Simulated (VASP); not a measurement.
Optical-spectrum calculation of KCl (part 2 of 3)

KCl (2 atoms in the cell); Kohn-Sham DFT of a periodic cell, PBE, VASP PAW PBE potentials, recommended, no spin polarisation (VASP 6.6.1); cutoff 520 eV, 8×8×8 k-mesh, Gaussian smearing of 0.03 eV. The structure derives from an entry of the Crystallography Open Database.

Geometry of the input (Å; fractional positions):
```
0.0000  3.1270  3.1270
3.1270  0.0000  3.1270
3.1270  3.1270  0.0000
K  0.0000  0.0000  0.0000
Cl 0.5000  0.5000  0.5000
```

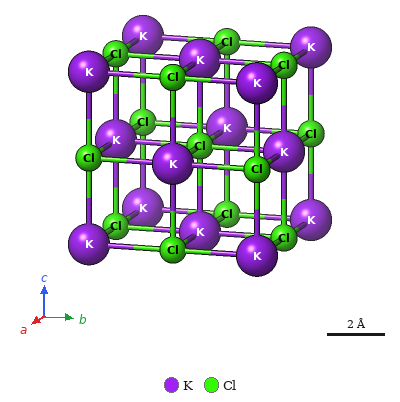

Fig. 1: The structure (ball-and-stick view of the cell 4 times as large as that of the calculation, set on its symmetry axes, seen slightly off an axis).

## Parts of OUTCAR, continued
```
 POSITION                                       TOTAL-FORCE (eV/Angst)
 -----------------------------------------------------------------------------------
      0.00000      0.00000      0.00000         0.000000     -0.000000     -0.000000
      3.12700      3.12700      3.12700        -0.000000      0.000000      0.000000
 -----------------------------------------------------------------------------------
    total drift:                                0.000000      0.000000      0.000000

  FREE ENERGIE OF THE ION-ELECTRON SYSTEM (eV)
  ---------------------------------------------------
  free  energy   TOTEN  =        -6.7965772548 eV

  energy  without entropy=       -6.7965772548  energy(sigma->0) =       -6.79657725

 electrical conductivity sigma (Mega S m-1) (frequency dependency in vasprun.xml)
  --------------------------------------------------------------------------------------
       0.000       0.000       0.000
       0.000       0.000      -0.000
       0.000       0.000       0.000

  frequency dependent IMAGINARY DIELECTRIC FUNCTION (independent particle, no local field effects) density-density
     E(ev)      X         Y         Z        XY        YZ        ZX
  --------------------------------------------------------------------------------------------------------------
     0.00000     0.00000     0.00000     0.00000     0.00000     0.00000     0.00000
     0.79317     0.00135     0.00135     0.00135     0.00000     0.00000    -0.00000
     1.58634     0.00285     0.00285     0.00285     0.00000     0.00000    -0.00000
     2.37951     0.00476     0.00476     0.00476     0.00000     0.00000    -0.00000
     3.17268     0.00749     0.00749     0.00749     0.00000     0.00000    -0.00000
     3.96586     0.01220     0.01220     0.01220     0.00000     0.00000    -0.00000
     4.75903     0.02447     0.02447     0.02447     0.00000     0.00000    -0.00000
     5.55220     0.20339     0.20339     0.20339     0.00000    -0.00000     0.00000
     6.34537     0.67521     0.67521     0.67521    -0.00000     0.00000    -0.00000
     7.13854     1.34574     1.34574     1.34574    -0.00000     0.00000    -0.00000
     7.93171     4.63319     4.63319     4.63319     0.00000    -0.00000    -0.00000
     8.72488     2.73587     2.73587     2.73587     0.00000    -0.00000    -0.00000
     9.51805     1.75897     1.75897     1.75897     0.00000    -0.00000     0.00000
    10.31122     5.57663     5.57663     5.57663    -0.00000     0.00000     0.00000
    11.10439     3.02032     3.02032     3.02032    -0.00000    -0.00000     0.00000
    11.89757     0.99816     0.99816     0.99816    -0.00000    -0.00000    -0.00000
    12.69074     0.92217     0.92217     0.92217    -0.00000    -0.00000    -0.00000
    13.48391     0.83297     0.83297     0.83297     0.00000     0.00000    -0.00000
    14.27708     0.75322     0.75322     0.75322     0.00000     0.00000    -0.00000
    15.07025     0.21521     0.21521     0.21521    -0.00000    -0.00000    -0.00000
    15.86342     1.97931     1.97931     1.97931     0.00000     0.00000     0.00000
    16.65659     1.44730     1.44730     1.44730    -0.00000    -0.00000     0.00000
    17.44976     1.02569     1.02569     1.02569     0.00000     0.00000    -0.00000
    18.24293     0.95267     0.95267     0.95267    -0.00000    -0.00000     0.00000
    19.03610     1.07194     1.07194     1.07194    -0.00000    -0.00000     0.00000
    19.82928     0.98281     0.98281     0.98281     0.00000     0.00000    -0.00000
    20.62245     2.25641     2.25641     2.25641     0.00000     0.00000    -0.00000
    21.41562     1.94305     1.94305     1.94305    -0.00000    -0.00000     0.00000
    22.20879     1.34591     1.34591     1.34591    -0.00000    -0.00000    -0.00000
    23.00196     0.95012     0.95012     0.95012     0.00000    -0.00000    -0.00000
    23.79513     0.70652     0.70652     0.70652     0.00000    -0.00000     0.00000
    24.58830     0.42278     0.42278     0.42278    -0.00000    -0.00000     0.00000
    25.38147     0.14975     0.14975     0.14975     0.00000     0.00000     0.00000
    26.17464     0.41632     0.41632     0.41632     0.00000    -0.00000     0.00000
    26.96781     0.25644     0.25644     0.25644     0.00000    -0.00000    -0.00000
    27.76099     0.09520     0.09520     0.09520    -0.00000    -0.00000     0.00000
    28.55416     0.03853     0.03853     0.03853     0.00000     0.00000    -0.00000
    29.34733     0.10639     0.10639     0.10639    -0.00000    -0.00000    -0.00000
    30.14050     0.18416     0.18416     0.18416    -0.00000    -0.00000     0.00000
    30.93367     0.13411     0.13411     0.13411     0.00000     0.00000     0.00000
    31.72684     0.08342     0.08342     0.08342    -0.00000     0.00000    -0.00000
    32.52001     0.05302     0.05302     0.05302     0.00000     0.00000    -0.00000
    33.31318     0.08794     0.08794     0.08794    -0.00000    -0.00000    -0.00000
    34.10635     0.04475     0.04475     0.04475    -0.00000     0.00000     0.00000
    34.89952     0.05859     0.05859     0.05859    -0.00000    -0.00000     0.00000
    35.69270     0.03736     0.03736     0.03736     0.00000    -0.00000    -0.00000
    36.48587     0.01640     0.01640     0.01640     0.00000    -0.00000     0.00000
    37.27904     0.02640     0.02640     0.02640     0.00000     0.00000     0.00000
    38.07221     0.02438     0.02438     0.02438    -0.00000    -0.00000     0.00000
    38.86538     0.01373     0.01373     0.01373    -0.00000    -0.00000    -0.00000
    39.65855     0.01367     0.01367     0.01367    -0.00000    -0.00000    -0.00000
    40.45172     0.01528     0.01528     0.01528     0.00000     0.00000    -0.00000
    41.24489     0.01345     0.01345     0.01345     0.00000     0.00000     0.00000
    42.03806     0.01679     0.01679     0.01679    -0.00000    -0.00000    -0.00000
    42.83123     0.03353     0.03353     0.03353    -0.00000    -0.00000     0.00000
    43.62441     0.03112     0.03112     0.03112     0.00000     0.00000    -0.00000
    44.41758     0.01643     0.01643     0.01643     0.00000     0.00000    -0.00000
    45.21075     0.01186     0.01186     0.01186     0.00000     0.00000     0.00000
    46.00392     0.00852     0.00852     0.00852     0.00000     0.00000    -0.00000
    46.79709     0.00387     0.00387     0.00387     0.00000     0.00000     0.00000
    47.59026     0.00307     0.00307     0.00307     0.00000     0.00000     0.00000
    48.38343     0.00101     0.00101     0.00101     0.00000    -0.00000     0.00000
    49.17660     0.00263     0.00263     0.00263     0.00000     0.00000    -0.00000
    49.96977     0.00316     0.00316     0.00316    -0.00000    -0.00000     0.00000
    50.76294     0.00231     0.00231     0.00231     0.00000    -0.00000     0.00000
    51.55612     0.00542     0.00542     0.00542     0.00000     0.00000     0.00000
    52.34929     0.00200     0.00200     0.00200     0.00000     0.00000     0.00000
    53.14246     0.00255     0.00255     0.00255     0.00000     0.00000    -0.00000
    53.93563     0.00265     0.00265     0.00265    -0.00000     0.00000    -0.00000
    54.72880     0.00532     0.00532     0.00532     0.00000     0.00000     0.00000
    55.52197     0.00233     0.00233     0.00233    -0.00000     0.00000     0.00000
    56.31514     0.00208     0.00208     0.00208    -0.00000     0.00000     0.00000
    57.10831     0.00308     0.00308     0.00308    -0.00000    -0.00000     0.00000
    57.90148     0.00216     0.00216     0.00216     0.00000    -0.00000     0.00000
    58.69465     0.00172     0.00172     0.00172     0.00000    -0.00000     0.00000
    59.48783     0.00242     0.00242     0.00242     0.00000     0.00000    -0.00000
    60.28100     0.00376     0.00376     0.00376    -0.00000    -0.00000     0.00000
    61.07417     0.00148     0.00148     0.00148     0.00000     0.00000     0.00000
    61.86734     0.00084     0.00084     0.00084     0.00000    -0.00000     0.00000
    62.66051     0.00057     0.00057     0.00057    -0.00000    -0.00000     0.00000
    63.45368     0.00019     0.00019     0.00019     0.00000    -0.00000    -0.00000
    64.24685     0.00015     0.00015     0.00015     0.00000    -0.00000     0.00000
    65.04002     0.00016     0.00016     0.00016     0.00000    -0.00000     0.00000
    65.83319     0.00013     0.00013     0.00013     0.00000    -0.00000     0.00000
    66.62636     0.00012     0.00012     0.00012     0.00000    -0.00000     0.00000
    67.41954     0.00012     0.00012     0.00012     0.00000    -0.00000     0.00000
    68.21271     0.00011     0.00011     0.00011     0.00000    -0.00000     0.00000
    69.00588     0.00011     0.00011     0.00011     0.00000    -0.00000     0.00000
    69.79905     0.00010     0.00010     0.00010     0.00000    -0.00000     0.00000
    70.59222     0.00010     0.00010     0.00010     0.00000    -0.00000     0.00000
    71.38539     0.00009     0.00009     0.00009     0.00000    -0.00000     0.00000
    72.17856     0.00009     0.00009     0.00009     0.00000    -0.00000     0.00000
    72.97173     0.00009     0.00009     0.00009     0.00000    -0.00000     0.00000
    73.76490     0.00008     0.00008     0.00008     0.00000    -0.00000     0.00000
    74.55807     0.00008     0.00008     0.00008     0.00000    -0.00000     0.00000
    75.35125     0.00008     0.00008     0.00008     0.00000    -0.00000     0.00000
    76.14442     0.00008     0.00008     0.00008     0.00000    -0.00000     0.00000
    76.93759     0.00007     0.00007     0.00007     0.00000    -0.00000     0.00000
    77.73076     0.00007     0.00007     0.00007     0.00000    -0.00000     0.00000
    78.52393     0.00007     0.00007     0.00007     0.00000    -0.00000     0.00000

  frequency dependent      REAL DIELECTRIC FUNCTION (independent particle, no local field effects) density-density
     E(ev)        X           Y           Z          XY          YZ          ZX
  --------------------------------------------------------------------------------------------------------------
     0.00000     2.59250     2.59250     2.59250     0.00000    -0.00000     0.00000
     0.79317     2.60307     2.60307     2.60307     0.00000    -0.00000     0.00000
     1.58634     2.63603     2.63603     2.63603     0.00000    -0.00000     0.00000
     2.37951     2.69566     2.69566     2.69566     0.00000    -0.00000     0.00000
     3.17268     2.79121     2.79121     2.79121     0.00000    -0.00000     0.00000
     3.96586     2.94325     2.94325     2.94325     0.00000    -0.00000     0.00000
     4.75903     3.21257     3.21257     3.21257     0.00000    -0.00000     0.00000
     5.55220     3.96257     3.96257     3.96257     0.00000    -0.00000     0.00000
     6.34537     3.94126     3.94126     3.94126     0.00000     0.00000     0.00000
     7.13854     5.04138     5.04138     5.04138    -0.00000    -0.00000     0.00000
     7.93171     4.28296     4.28296     4.28296     0.00000    -0.00000    -0.00000
     8.72488     2.05050     2.05050     2.05050     0.00000    -0.00000     0.00000
     9.51805     2.46950     2.46950     2.46950    -0.00000    -0.00000     0.00000
    10.31122     1.92877     1.92877     1.92877    -0.00000     0.00000    -0.00000
    11.10439    -1.37499    -1.37499    -1.37499    -0.00000     0.00000    -0.00000
    11.89757    -0.21218    -0.21218    -0.21218    -0.00000    -0.00000    -0.00000
    12.69074     0.57923     0.57923     0.57923    -0.00000     0.00000    -0.00000
    13.48391     0.81118     0.81118     0.81118     0.00000     0.00000     0.00000
    14.27708     0.85690     0.85690     0.85690    -0.00000    -0.00000     0.00000
    15.07025     1.52122     1.52122     1.52122    -0.00000    -0.00000     0.00000
    15.86342     1.62040     1.62040     1.62040     0.00000     0.00000    -0.00000
    16.65659     0.52651     0.52651     0.52651    -0.00000     0.00000    -0.00000
    17.44976     0.87900     0.87900     0.87900     0.00000     0.00000    -0.00000
    18.24293     1.02340     1.02340     1.02340     0.00000     0.00000     0.00000
    19.03610     1.18246     1.18246     1.18246    -0.00000     0.00000    -0.00000
    19.82928     1.44425     1.44425     1.44425    -0.00000    -0.00000    -0.00000
    20.62245     1.54871     1.54871     1.54871    -0.00000    -0.00000     0.00000
    21.41562    -0.49607    -0.49607    -0.49607    -0.00000     0.00000    -0.00000
    22.20879     0.32656     0.32656     0.32656     0.00000     0.00000    -0.00000
    23.00196    -0.27210    -0.27210    -0.27210    -0.00000     0.00000    -0.00000
    23.79513    -0.15536    -0.15536    -0.15536    -0.00000    -0.00000     0.00000
    24.58830    -0.18171    -0.18171    -0.18171    -0.00000     0.00000    -0.00000
    25.38147     0.12361     0.12361     0.12361     0.00000     0.00000     0.00000
    26.17464     0.26845     0.26845     0.26845    -0.00000    -0.00000    -0.00000
    26.96781     0.15621     0.15621     0.15621    -0.00000    -0.00000     0.00000
    27.76099     0.35795     0.35795     0.35795    -0.00000     0.00000    -0.00000
    28.55416     0.43632     0.43632     0.43632    -0.00000     0.00000     0.00000
    29.34733     0.54924     0.54924     0.54924     0.00000     0.00000    -0.00000
    30.14050     0.51948     0.51948     0.51948     0.00000     0.00000    -0.00000
    30.93367     0.50471     0.50471     0.50471     0.00000     0.00000    -0.00000
    31.72684     0.49425     0.49425     0.49425     0.00000     0.00000    -0.00000
    32.52001     0.59580     0.59580     0.59580    -0.00000     0.00000    -0.00000
    33.31318     0.62425     0.62425     0.62425    -0.00000     0.00000    -0.00000
    34.10635     0.63709     0.63709     0.63709    -0.00000     0.00000    -0.00000
    34.89952     0.64327     0.64327     0.64327     0.00000     0.00000    -0.00000
    35.69270     0.65890     0.65890     0.65890     0.00000     0.00000    -0.00000
    36.48587     0.69933     0.69933     0.69933    -0.00000     0.00000    -0.00000
    37.27904     0.71230     0.71230     0.71230    -0.00000     0.00000    -0.00000
    38.07221     0.72544     0.72544     0.72544    -0.00000     0.00000    -0.00000
    38.86538     0.75239     0.75239     0.75239    -0.00000     0.00000    -0.00000
    39.65855     0.76376     0.76376     0.76376    -0.00000     0.00000    -0.00000
    40.45172     0.77383     0.77383     0.77383    -0.00000     0.00000    -0.00000
    41.24489     0.78509     0.78509     0.78509    -0.00000     0.00000    -0.00000
    42.03806     0.79804     0.79804     0.79804    -0.00000     0.00000    -0.00000
    42.83123     0.78819     0.78819     0.78819     0.00000     0.00000    -0.00000
    43.62441     0.80776     0.80776     0.80776     0.00000     0.00000    -0.00000
    44.41758     0.80749     0.80749     0.80749    -0.00000     0.00000    -0.00000
    45.21075     0.82116     0.82116     0.82116    -0.00000     0.00000     0.00000
    46.00392     0.82577     0.82577     0.82577    -0.00000     0.00000    -0.00000
    46.79709     0.83448     0.83448     0.83448    -0.00000     0.00000    -0.00000
    47.59026     0.84204     0.84204     0.84204    -0.00000     0.00000    -0.00000
    48.38343     0.85087     0.85087     0.85087    -0.00000     0.00000    -0.00000
    49.17660     0.85963     0.85963     0.85963    -0.00000     0.00000    -0.00000
    49.96977     0.86511     0.86511     0.86511    -0.00000     0.00000    -0.00000
    50.76294     0.87223     0.87223     0.87223    -0.00000     0.00000    -0.00000
    51.55612     0.87041     0.87041     0.87041    -0.00000     0.00000    -0.00000
    52.34929     0.87736     0.87736     0.87736    -0.00000     0.00000    -0.00000
    53.14246     0.88276     0.88276     0.88276    -0.00000     0.00000    -0.00000
    53.93563     0.88560     0.88560     0.88560    -0.00000     0.00000    -0.00000
    54.72880     0.88938     0.88938     0.88938    -0.00000     0.00000    -0.00000
    55.52197     0.89510     0.89510     0.89510    -0.00000     0.00000    -0.00000
    56.31514     0.89474     0.89474     0.89474    -0.00000     0.00000    -0.00000
    57.10831     0.89965     0.89965     0.89965    -0.00000     0.00000    -0.00000
    57.90148     0.90314     0.90314     0.90314    -0.00000     0.00000    -0.00000
    58.69465     0.90668     0.90668     0.90668    -0.00000     0.00000    -0.00000
    59.48783     0.90660     0.90660     0.90660    -0.00000     0.00000    -0.00000
    60.28100     0.91152     0.91152     0.91152    -0.00000    -0.00000     0.00000
    61.07417     0.91319     0.91319     0.91319    -0.00000     0.00000    -0.00000
    61.86734     0.91386     0.91386     0.91386    -0.00000     0.00000    -0.00000
    62.66051     0.91673     0.91673     0.91673    -0.00000     0.00000    -0.00000
    63.45368     0.91984     0.91984     0.91984    -0.00000     0.00000    -0.00000
    64.24685     0.92219     0.92219     0.92219    -0.00000     0.00000    -0.00000
    65.04002     0.92445     0.92445     0.92445    -0.00000     0.00000    -0.00000
    65.83319     0.92656     0.92656     0.92656    -0.00000     0.00000    -0.00000
    66.62636     0.92855     0.92855     0.92855    -0.00000     0.00000    -0.00000
    67.41954     0.93045     0.93045     0.93045    -0.00000     0.00000    -0.00000
    68.21271     0.93226     0.93226     0.93226    -0.00000     0.00000    -0.00000
    69.00588     0.93400     0.93400     0.93400    -0.00000     0.00000    -0.00000
    69.79905     0.93566     0.93566     0.93566    -0.00000     0.00000    -0.00000
    70.59222     0.93725     0.93725     0.93725    -0.00000     0.00000    -0.00000
    71.38539     0.93878     0.93878     0.93878    -0.00000     0.00000    -0.00000
    72.17856     0.94025     0.94025     0.94025    -0.00000     0.00000    -0.00000
    72.97173     0.94166     0.94166     0.94166    -0.00000     0.00000    -0.00000
    73.76490     0.94303     0.94303     0.94303    -0.00000     0.00000    -0.00000
    74.55807     0.94434     0.94434     0.94434    -0.00000     0.00000    -0.00000
    75.35125     0.94560     0.94560     0.94560    -0.00000     0.00000    -0.00000
    76.14442     0.94682     0.94682     0.94682    -0.00000     0.00000    -0.00000
    76.93759     0.94800     0.94800     0.94800    -0.00000     0.00000    -0.00000
    77.73076     0.94914     0.94914     0.94914    -0.00000     0.00000    -0.00000
    78.52393     0.95024     0.95024     0.95024    -0.00000     0.00000    -0.00000
```

The VASP run behind this (2 atoms in its input) took 41 s of wall time on one MPI rank of Intel Xeon Platinum 8488C (Sapphire Rapids). The command was `mpirun -np 1 vasp_std > vasp.out`. The host was shared with other jobs, which can slow a run.
